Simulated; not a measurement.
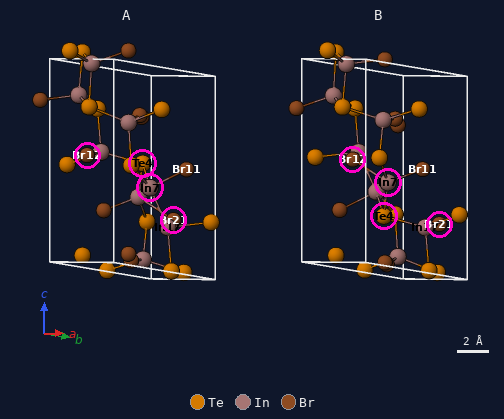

The two relaxed end points of a path for a defect cell of composition In$_{8}$Te$_{7}$Br$_{8}$ with a Te vacancy (23 atoms in the cell). A ball-and-stick model of the reduced simulation cell (origin moved), seen from a free direction. The atoms that move most are ringed. Lengths and directions refer to the drawn axes. Bonds to atoms that aren't drawn are left out.

These are results of DFT, PAW plane waves, PBE, not measurements.

Run with plane-wave cutoff 420 eV; k-point mesh 1 × 2 × 2; Fermi-Dirac smearing 0.05 eV; 3 movable images; climbing image; force threshold 0.1 eV/Å; iteration limit 40.

Start:
```
CELL_PARAMETERS angstrom
14.70724 0.00000 0.00000
0.00000 7.58073 0.00000
3.48515 0.00000 7.39656
ATOMIC_POSITIONS crystal
Te 0.38330 0.13941 0.45409
Te 0.36077 0.64776 0.07171
Te 0.09657 0.88373 0.60204
Te 0.13721 0.43870 0.95578
In 0.42703 0.30660 0.11928
In 0.30781 0.80443 0.41497
In 0.00860 0.74190 0.96508
In 0.16967 0.21952 0.65169
Br 0.38127 0.10280 0.91361
Br 0.36410 0.59358 0.60108
Br 0.11909 0.93692 0.09151
Br 0.13277 0.41456 0.42724
Te 0.87368 0.04330 0.51145
Te 0.61079 0.84563 0.50683
Te 0.63833 0.36278 0.90877
In 0.97829 0.23713 0.19989
In 0.82635 0.78118 0.29783
In 0.57367 0.69965 0.85038
In 0.67792 0.17608 0.58506
Br 0.88751 0.16782 0.99269
Br 0.87991 0.52466 0.46387
Br 0.65726 0.89677 0.00503
Br 0.65196 0.38542 0.36111
```

End:
```xyz
23
Lattice="14.7072 0.0000 0.0000 0.0000 7.5807 0.0000 3.4851 0.0000 7.3966" Properties=species:S:1:pos:R:3 pbc="T T T"
Te    7.4476    1.1555    3.6540
Te    5.6414    4.8127    0.6836
Te    3.5629    7.2429    3.6207
Te   12.8504    4.2452    0.3369
In    6.8021    2.2630    1.1141
In    6.1848    6.2313    3.0763
In    3.1137    5.7704    5.9234
In    5.0076    1.6448    5.2006
Br    8.5302    0.7647    7.3542
Br    7.3541    4.6479    4.7276
Br    1.6832    6.2930    0.0656
Br    3.6400    3.5938    3.9816
Te   14.6814    0.8716    2.9466
Te   10.9833    6.5116    4.0529
Te   12.6494    2.6581    6.8760
In   14.7023    1.9442    0.2612
In   13.4324    5.9066    2.5860
In   11.5045    5.2425    6.5279
In   12.2292    1.4710    4.3385
Br   16.1228    0.4661    6.7170
Br   14.7646    4.4305    4.2404
Br    9.4007    6.7893    0.6584
Br   10.7472    3.0668    2.9659
```

Predict the minimum-energy path and its barrier.

The two ends have the same energy, and the highest point, image 2, lies 0.72 eV above the start. A Te atom travels furthest, 3.89 Å from end to end, along [1 −2 −3], on a path that bends up to 1.22 Å away from the straight line. At the highest image its nearest neighbour (In) is 2.83 Å away, against 2.79 Å at the start, and the surrounding atoms stand up to 1.56 Å off the mean of their end positions. The band converged in 21 iterations. The largest component of the band force went from 14 to 0.037 eV/Å. The climbing image converged on the top of the path. Its curvatures weren't checked. The force threshold of 0.1 eV/Å is loose, so the barrier is approximate.

Energies of the converged images:

```tsv
image	path (Å)	E (eV)
0	0.00	0.000
1	2.48	0.388
2	4.97	0.718
3	7.41	0.219
4	9.85	0.000
```

The geometry at the top of the path:

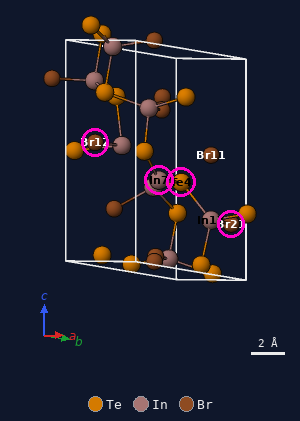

Limits of the set-up: the periodic images lie only 7.6 Å apart, so the values are limited by the cell's size.

Timing: the run behind this (23 atoms in its input) needed 21 min (wall time) on 4 threads of Arm Neoverse V1, with a peak memory of 4 GiB. The command was `dft run input.yaml --threads 4 --pin off --max-ram 8192MiB --backend cpu --events-out ev --progress --plain --runs-dir out`. The host was shared with other jobs. The program was a development build.
